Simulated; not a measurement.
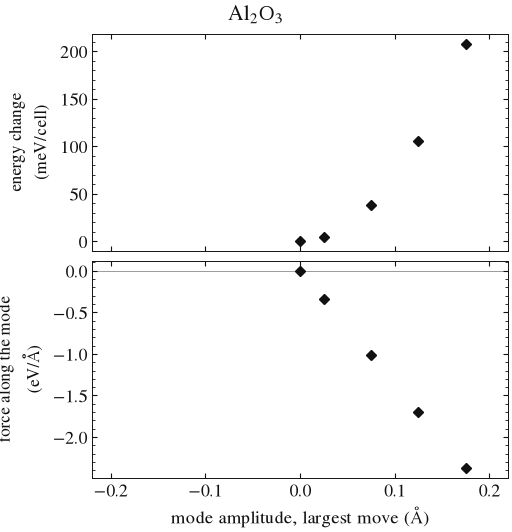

The plot gives the computed energy change and force along the mode against mode amplitude for Al₂O₃, space group R-3 (No. 148).

The given structure:
```xyz
10
Lattice="2.4009 1.3862 4.4684 -2.4009 1.3862 4.4684 0.0000 -2.7723 4.4684" Properties=species:S:1:pos:R:3 pbc="T T T"
Al    0.0000    0.0000    0.0000
Al    0.0000    0.0000    6.7027
Al    0.0000    0.0000    9.2933
Al    0.0000    0.0000    4.1120
O     0.6930   -1.2992    5.4717
O     1.4716   -0.0495    7.9336
O    -0.7786   -1.2497    7.9336
O     0.7786    1.2497    5.4717
O    -1.4716    0.0495    5.4717
O    -0.6930    1.2992    7.9336
```

Displacement pattern for amplitude 1 (x, y, z for each atom, in the order of the cell):
```tsv
atom	x	y	z
Al1	0.00	0.00	1.00
Al2	0.00	0.00	-0.24
Al3	0.00	0.00	-0.54
Al4	0.00	0.00	-0.54
O5	0.10	0.03	0.09
O6	-0.03	-0.10	0.09
O7	-0.08	0.07	0.09
O8	-0.08	0.07	0.09
O9	-0.03	-0.10	0.09
O10	0.10	0.03	0.09
```

How it was computed, with an electronic-structure code: a normal mode of the cell frozen into a crystal at growing amplitude, by plane-wave density functional theory with PAW datasets, free energies less that of the undisturbed cell; scalar-relativistic. Level: r2SCAN, no spin polarisation.

```csv
setting,value
wave cutoff,500 eV
k mesh,6×6×6
occupations,Gaussian
smearing width,0.05 eV
k shift,"(0, 0, 0) (mesh steps)"
start,relaxed
```

The points at mode amplitude −0.15, −0.05, 0.1 and 0.2 follow from computed ones by symmetry.

The points at mode amplitude −0.200 Å, −0.150 Å, −0.100 Å, −0.050 Å, 0.050 Å, 0.100 Å, 0.150 Å and 0.200 Å are left out of the plot. What values does the calculation give there?

```json
{"mode amplitude, largest move (Å)": "-0.200", "energy change (meV/cell)": "271.4", "force along the mode (eV/Å)": "2.71"}
{"mode amplitude, largest move (Å)": "-0.150", "energy change (meV/cell)": "152.7", "force along the mode (eV/Å)": "2.04"}
{"mode amplitude, largest move (Å)": "-0.100", "energy change (meV/cell)": "67.9", "force along the mode (eV/Å)": "1.36"}
{"mode amplitude, largest move (Å)": "-0.050", "energy change (meV/cell)": "17.0", "force along the mode (eV/Å)": "0.68"}
{"mode amplitude, largest move (Å)": "0.050", "energy change (meV/cell)": "17.0", "force along the mode (eV/Å)": "-0.68"}
{"mode amplitude, largest move (Å)": "0.100", "energy change (meV/cell)": "67.9", "force along the mode (eV/Å)": "-1.36"}
{"mode amplitude, largest move (Å)": "0.150", "energy change (meV/cell)": "152.7", "force along the mode (eV/Å)": "-2.04"}
{"mode amplitude, largest move (Å)": "0.200", "energy change (meV/cell)": "271.4", "force along the mode (eV/Å)": "-2.71"}
```

Timing: 8 of the runs behind this (r2SCAN single point; inputs of 10 atoms) needed 9.8 to 17 s of wall time each (median 13 s), on 2 threads of Arm Neoverse V2. Launch command: `dft run input.yaml --threads 2 --pin off --max-ram 5120MiB --backend cpu --events-out ev --progress --plain --runs-dir out`. The hosts were shared, and the program was a development build.
